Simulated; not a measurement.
This input was run:

```
crystal:
  lattice:
    - [5.2931304608, 0.0, 0.0]
    - [0.0, 5.6802178802, 0.0]
    - [0.0, 0.0, 28.4770942347]
  atoms:
    - { symbol: Al, position: [0.3754402169, 0.8038141738, 0.5576128114] }
    - { symbol: Al, position: [0.8739542726, 0.7021764185, 0.5836332018] }
    - { symbol: Al, position: [0.3727818851, 0.3283834867, 0.583625163] }
    - { symbol: Al, position: [0.874371167, 0.2271063329, 0.5576728438] }
    - { symbol: Al, position: [0.1723083528, 0.5856926528, 0.6575376811] }
    - { symbol: Al, position: [0.5948151359, 0.9591919307, 0.6441977333] }
    - { symbol: Al, position: [0.0948088325, 0.0692696946, 0.6440555977] }
    - { symbol: Al, position: [0.6725077753, 0.4426592711, 0.6573855425] }
    - { symbol: Al, position: [0.8519300616, 0.6436666525, 0.7388393] }
    - { symbol: Al, position: [0.335286901, 0.8936636356, 0.7307999212] }
    - { symbol: Al, position: [0.8357070118, 0.1333824277, 0.7307337203] }
    - { symbol: Al, position: [0.3531231231, 0.3834574015, 0.7387957891] }
basis:
  ecutwfc: 420
kpoints:
  mp_grid: { grid: [7, 6, 1] }
hamiltonian:
  xc: pbe
scf:
  occupations: { method: gaussian, width: 0.1 }
output:
  forces: true
  stress: true
  eigenvalues: true
  write_density: true
  write_potential: true
  elf: true
  volumetric_format: npy
efield:
  axis: 3
  dipole_correction: true
  ramp_width: 0.04
```

Run as:
```bash
dft run input.yaml --threads 4 --pin off --max-ram 10240MiB --backend cpu --events-out ev --progress --plain --runs-dir out
```

What does the potential across the slab give for the work function?

The work function is 4.03 eV on the top face and 4.00 eV on the bottom face. The two vacuum levels nearly agree, so the slab has next to no dipole along its normal. The outermost atoms are 5.2 Å apart, which leaves 23.3 Å of vacuum in a cell 28.5 Å high.

The atoms aren't at rest in this cell (largest force 0.6 eV/Å), so the relaxed material can differ.

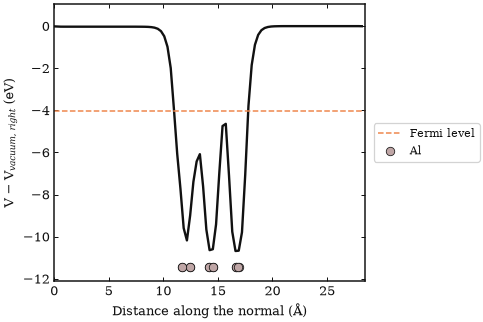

Plane-averaged electrostatic potential energy of an electron across the slab; circles at the bottom mark the heights of the atoms.

Time and hardware: the PBE single point behind this (12 atoms in its input) took 13 s (wall time) on 4 threads of Intel Xeon Platinum 8375C (Ice Lake), with a peak memory of 1.3 GiB. The host was shared, so the time is rough. The program was a development build.
